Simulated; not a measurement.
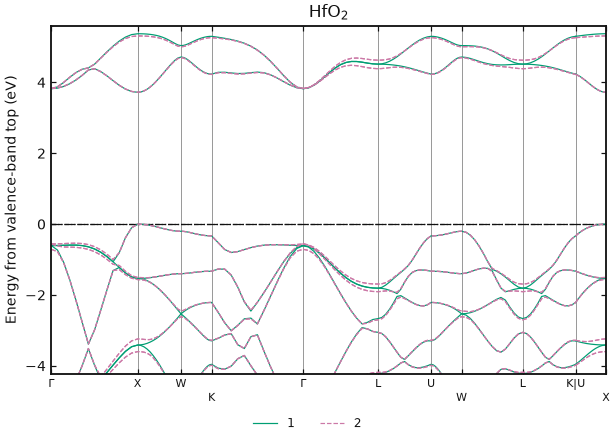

Band structures of fluorite-type HfO₂, space group Fm-3m, 3 atoms in the primitive cell (cubic a = 5.115 Å), by two methods on the same cell. Each is counted from its own valence-band top.

> Which curve is which? The methods: PBE+SOC, PBE.

1 is PBE; 2 is PBE+SOC. PBE gives a gap of 3.72 eV along the path and PBE+SOC gives a gap of 3.72 eV along the path. Spin-orbit coupling splits levels that are degenerate without it.

Settings. PBE: built-in PAW, no spin polarisation, no spin-orbit coupling, 9×9×9 k mesh, 420 eV cutoff, Fermi-Dirac smearing of 0.05 eV. PBE+SOC: built-in PAW, spin-orbit coupling, no magnetisation, 9×9×9 k mesh, 420 eV cutoff, Fermi-Dirac smearing of 0.05 eV.

Bands are joined in order of energy. LDA, GGA and most meta-GGA functionals understate gaps. The usual form of HfO2 is monoclinic (baddeleyite).

Time and hardware: of two timed runs behind this (inputs of 3 atoms), the shorter took 3.4 s of wall time and the longer 21 s, on 2 threads of Arm Neoverse N1 or Arm Neoverse V2. The hosts were shared, so the times are rough. The program was a development build.
